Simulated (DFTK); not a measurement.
# Sr (Im-3m) in DFTK: reference runs

Aim: a first look at Sr with PBE, on the cell as given.

All numbers are computed with DFTK 0.8.2; they aren't measurements. Logs are shortened: lines on timing, memory, paths and dates and some standing lists are left out, and cuts for length are marked.

## Step 1: The crystal as given

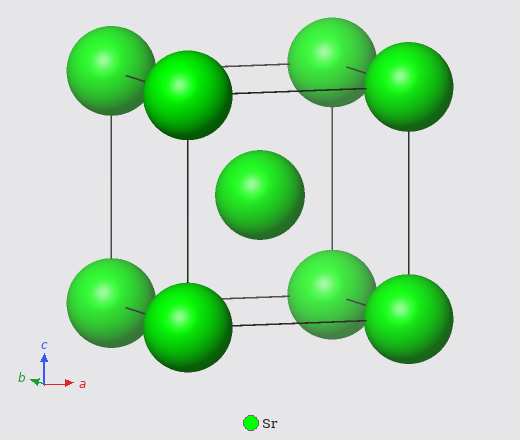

The structure, seen slightly off an axis (strontium green).

This isn't the form of Sr at room conditions, which is fcc.

## Step 2: Single point, PBE

Contents of run.jl:

```julia
using DFTK
using PseudoPotentialData
using Unitful, UnitfulAtomic
using LinearAlgebra, Printf
include("save.jl")
disable_threading()

# lattice vectors are the columns
lattice = austrip(1u"Å") * [        -2.435          2.435          2.435;
                    2.435         -2.435          2.435;
                    2.435          2.435         -2.435]
symbols   = [:Sr]
positions = [[0.0, 0.0, 0.0]]
pseudopotentials = PseudoFamily("dojo.nc.sr.pbe.v0_4_1.standard.upf")
elements = Dict(s => ElementPsp(s, pseudopotentials) for s in unique(symbols))
atoms    = [elements[s] for s in symbols]

build_model(lattice, positions; symmetries=true) =
    model_DFT(lattice, atoms, positions;
              functionals=PBE(),
              temperature=austrip(0.05u"eV"),
              smearing=Smearing.FermiDirac(),
              symmetries)
Ecut  = 40.0  # hartree
kgrid = [8, 8, 8]
tol   = 1e-6
to_GPa = ustrip(uconvert(u"GPa", 1u"hartree/bohr^3"))

model = build_model(lattice, positions)
basis = PlaneWaveBasis(model; Ecut, kgrid)
display(basis)
scfres = self_consistent_field(basis;
                               tol,
                               nbandsalg=AdaptiveBands(model; n_bands_converge=10))
display(scfres.energies)
@printf "Fermi level: %.6f eV\n" ustrip(auconvert(u"eV", something(scfres.εF, NaN)))
forces = compute_forces_cart(scfres)
println("Forces (eV/Å)")
for (s, f) in zip(symbols, forces)
    @printf "%-3s %12.6f %12.6f %12.6f\n" s ustrip.(auconvert.(u"eV/Å", f))...
end
stress = compute_stresses_cart(scfres)
println("Stress (GPa)")
display(round.(stress * to_GPa; digits=4))
println("Levels at the first k-point (eV): ", round.(ustrip.(auconvert.(u"eV", scfres.eigenvalues[1][1:scfres.n_bands_converge])); digits=4))
save_scf!(scfres; forces, stress)
```

Potentials or basis: dojo.nc.sr.pbe.v0_4_1.standard.upf (PBE).

Command:

```console
> julia --threads=1 run.jl  # save.jl only writes the numbers to a file and isn't shown; printed stress counts tension as positive; times include loading and compiling
```

Standard output:

```text
PlaneWaveBasis discretization:

    Ecut                 : 40.0 Ha
    fft_size             : (48, 48, 48), 110592 total points
    kgrid                : MonkhorstPack([8, 8, 8])
    num.   red. kpoints  : 512
    num. irred. kpoints  : 29

    Discretized Model(gga_x_pbe+gga_c_pbe, 3D):
        lattice (in Bohr)    : [-4.60148  , 4.60148   , 4.60148   ]
                               [4.60148   , -4.60148  , 4.60148   ]
                               [4.60148   , 4.60148   , -4.60148  ]
        unit cell volume     : 389.72 Bohr³

        atoms                : Sr
        pseudopot. family    : PseudoFamily("dojo.nc.sr.pbe.v0_4_1.standard.upf")

        num. electrons       : 10
        spin polarization    : none
        temperature          : 0.0018375 Ha
        smearing             : DFTK.Smearing.FermiDirac()

        terms                : Kinetic()
                               AtomicLocal()
                               AtomicNonlocal()
                               Ewald(nothing)
                               PspCorrection()
                               Hartree()
                               Xc(gga_x_pbe, gga_c_pbe)
                               Entropy()
n     Energy            log10(ΔE)   log10(Δρ)   Diag   Δtime
---   ---------------   ---------   ---------   ----   ------
  1   -34.22850992196                   -1.20    4.7    6.01s
  2   -34.23221696251       -2.43       -1.60    1.5    3.14s
  3   -34.23319736060       -3.01       -2.01    2.7    3.56s
  4   -34.23330957767       -3.95       -2.58    2.3    3.48s
  5   -34.23332178932       -4.91       -3.40    2.7    3.60s
  6   -34.23332195922       -6.77       -4.13    2.9    3.92s
  7   -34.23332196039       -8.93       -4.82    2.1    3.14s
  8   -34.23332196047      -10.12       -5.11    2.4    3.32s
  9   -34.23332196048      -10.89       -5.84    1.4    2.87s
 10   -34.23332196048      -11.88       -6.20    2.6    4.18s
Energy breakdown (in Ha):
    Kinetic             9.0682833
    AtomicLocal         -27.7005241
    AtomicNonlocal      5.0442949
    Ewald               -19.7720678
    PspCorrection       0.3295192
    Hartree             7.1025823
    Xc                  -8.3050584
    Entropy             -0.0003513

    total               -34.233321960484
Fermi level: 3.904461 eV
Forces (eV/Å)
Sr     -0.000000    -0.000000     0.000000
Stress (GPa)
3×3 StaticArraysCore.SMatrix{3, 3, Float64, 9} with indices SOneTo(3)×SOneTo(3):
 0.704  0.0    0.0
 0.0    0.704  0.0
 0.0    0.0    0.704
Levels at the first k-point (eV): [-32.7921, -14.6827, -14.6827, -14.6827, 0.3367, 6.2282, 6.2282, 6.2282, 7.4958, 7.4958]
```

Wall time 83 s (1 thread of Intel Xeon Platinum 8375C at 2.90GHz (Ice Lake), shared host); peak memory 1.7 GiB.

Results:

```yaml
Free_energy: -931.5361 eV
Pressure: -0.7 GPa
Band_gap_on_the_k_mesh: none (metal or under the smearing width)
```

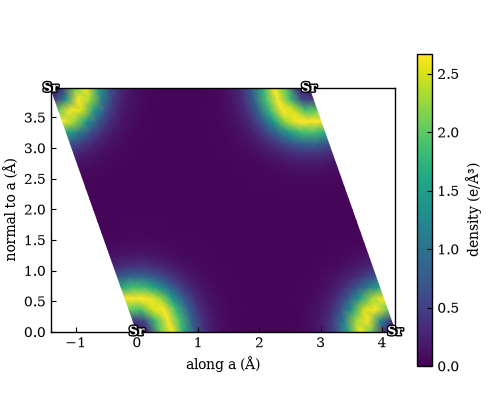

Electron density as the program wrote it (valence pseudo-density) in the ac plane at y = 0.000 (fractional), which holds Sr.

Caveat: the cell was measured hot, at 901 K.
